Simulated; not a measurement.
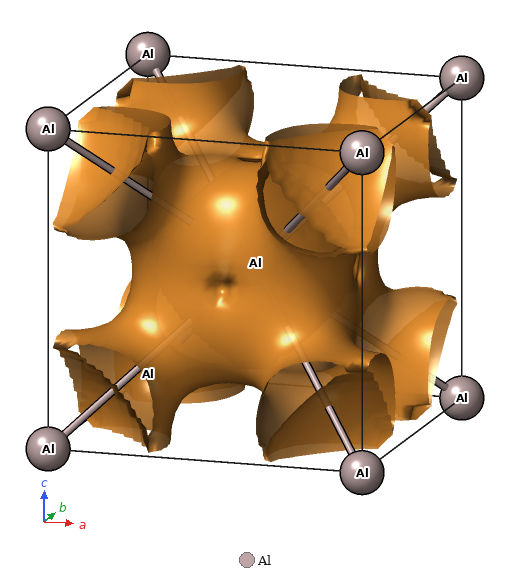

Figure 1: Al. Isosurface of the electron localisation function at 0.55 (orange), seen slightly off an axis. Core shells and regions of very low density are left out. Sticks mark near contacts.

Space group Im-3m; a cell that goes back to a database of computed crystals (as listed there, or changed since), not necessarily the ambient phase; computed without spin polarisation.

Computed with DFT LDA, scalar-relativistic, plane waves, PAW.

```
CELL_PARAMETERS angstrom
3.18915 0.00000 0.00000
0.00000 3.18915 0.00000
0.00000 0.00000 3.18915
ATOMIC_POSITIONS crystal
Al 0.00000 0.00000 0.00000
Al 0.50000 0.50000 0.50000
```

**Identify the bonds, lone pairs and shells in this picture.**

At this value the surface marks out one network that runs through the whole crystal, counted in one cell of 2 atoms. Regions shared between cells count once. There are no localised bonds or lone pairs at this value. Profiles from the grid: Al–Al (2.76 Å): the ELF peaks at about 0.65 between the atoms.

The LDA single point behind this took 2.7 s on one thread of Intel Xeon Platinum 8259CL (Skylake/Cascade Lake), with a peak memory of 0.34 GiB. Launch command: `dft run input.yaml --threads 1 --pin off --max-ram 2048MiB --backend cpu --events-out ev --progress --plain --runs-dir out`. The host was shared, and the program was a development build.
